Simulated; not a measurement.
# Ta₄Ru₃O (slab): what the fields show

The calculation's input:

```
crystal:
  lattice:
    - [3.1398067957, 0.0, 0.0]
    - [0.0, 3.1398067957, 0.0]
    - [0.0, 0.0, 28.419420387]
  atoms:
    - { symbol: Ta, position: [0.5, 0.5, 0.2990912511] }
    - { symbol: Ru, position: [0.0, 0.0, 0.3543317654] }
    - { symbol: Ta, position: [0.5, 0.5, 0.4095722797] }
    - { symbol: Ru, position: [0.0, 0.0, 0.4648757033] }
    - { symbol: Ta, position: [0.5, 0.5, 0.5221170865] }
    - { symbol: Ru, position: [0.0, 0.0, 0.5765601802] }
    - { symbol: Ta, position: [0.5, 0.5, 0.6256090221] }
    - { symbol: O, position: [0.5, 0.5, 0.7086508283] }
basis:
  ecutwfc: 420
kpoints:
  mp_grid: { grid: [9, 9, 1] }
hamiltonian:
  xc: pbesol
scf:
  occupations: { method: gaussian, width: 0.1 }
output:
  forces: true
  eigenvalues: true
  write_density: true
  write_potential: true
  elf: true
  volumetric_format: npy
relax:
  adjacent_minimum: "off"
  f_tol: 0.03
  max_steps: 70
  constraints: [{ sites: [0, 1, 2] }]
efield:
  axis: 3
  dipole_correction: true
  ramp_width: 0.04
```

Run with:

```sh
dft run input.yaml --threads 2 --pin off --max-ram 5120MiB --backend cpu --events-out ev --progress --plain --runs-dir out
```

The fields are those of the run's last geometry, not of the input's.

Relaxed with some atoms held in place (force components of up to 0.6 eV/Å remain on those); computed without spin polarisation; the SCF solution may not be the lowest one.

All numbers below come from DFT PBEsol, scalar-relativistic, plane waves, PAW.

In a PAW calculation such maps are meaningful between the atoms, not at the nuclei.

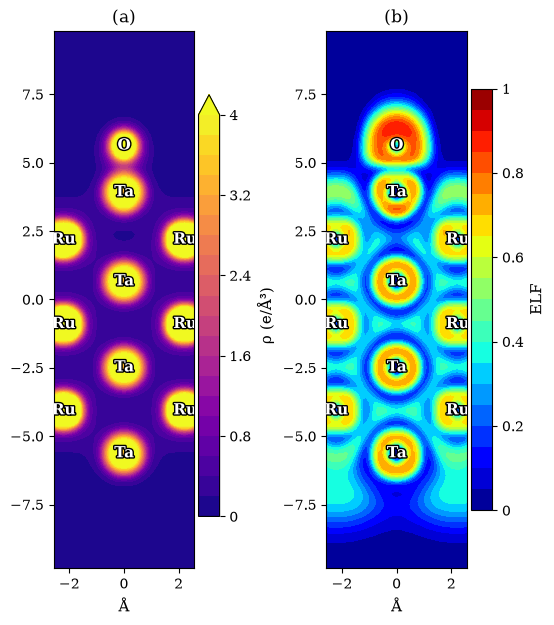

Figure 1. (a) valence pseudo-density; (b) electron localisation function on the (110) plane of the calculation cell, a cut from vacuum to vacuum.

### What do the fields say about this system?

The plane passes through Ta, Ru and O nuclei.
Ta–O (1.71 Å): the density is about 1.9 e/Å³ at the midpoint; the ELF peaks at about 0.75 in the valence shell of O, 0.5 Å from its nucleus, and drops to about 0.35 between the two atoms.
Ta–Ru (2.70 Å): ρ is about 0.4 e/Å³ halfway; the ELF is about 0.30 at the midpoint.
Ta–Ru (2.81 Å): the density is about 0.31 e/Å³ at the midpoint; the ELF is about 0.30 at the midpoint (no shared electron pair shows on this line).
The density dies away to nearly zero in the vacuum.
The features right at Ta and Ru lie inside the PAW spheres, where the map follows smoothed inner orbitals and isn't to be read closely.

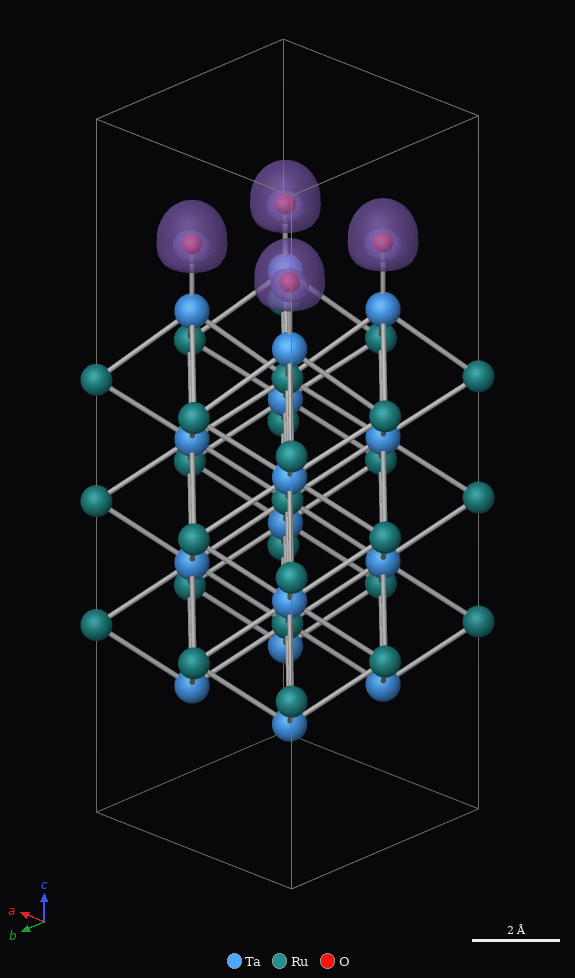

Figure 2. Isosurface of the electron localisation function at 0.75 (purple), seen at an oblique angle. Only the valence region is drawn (cores and ρ < 0.01 e/Å³ removed). Sticks mark near contacts.

### Describe the localisation domains.

The ELF exceeds this value in one region wrapped around O (its valence shell), counted in one cell of 8 atoms. Counts are for one cell; the picture repeats the cell along the surface.

Timing: the PBEsol relaxation behind this (8 atoms in its input) took 4.2 min of wall time on 2 threads of Arm Neoverse N1, with a peak memory of 0.7 GiB. The host was shared, and the program was a development build.
